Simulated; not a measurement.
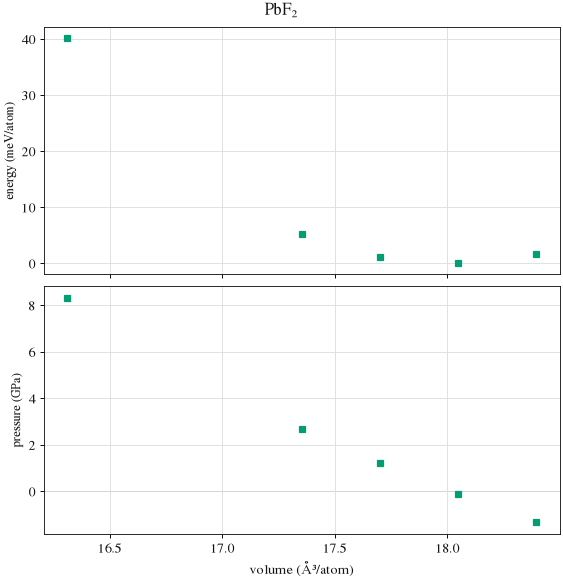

The figure shows the energy and pressure against volume for PbF₂, space group Fm-3m (No. 225).

Cell as given: a = 4.191 Å, b = 4.191 Å, c = 4.191 Å, α = 60.00°, β = 60.00°, γ = 60.00°; 3 atoms.

Computed with an electronic-structure code: all-electron LAPW DFT, no spin polarisation; energies at scaled volumes of the given cell, shape and fractions fixed, counted from the fit's minimum, third-order Birch-Murnaghan fit. Level: PBE.

k mesh 8×8×8; occupations Fermi–Dirac; smearing width 0.05 eV; potentials all electron LAPW, scalar relativistic; program settings basis error eV/atom 0.001.

The points at volume 16.66 Å³/atom and 17.01 Å³/atom are left out of the plot. What values does the calculation give there?

```
volume (Å³/atom)  energy (meV/atom)  pressure (GPa)
           16.66              24.36            6.24
           17.01              12.92            4.37
```

Caveats: spin-orbit coupling left out, heavy elements.

Run time: the PBE equation of state behind this (3 atoms in its input) needed 44 s of wall time on 2 threads of Arm Neoverse V1. The host was shared, so the time is rough. The program was a development build.
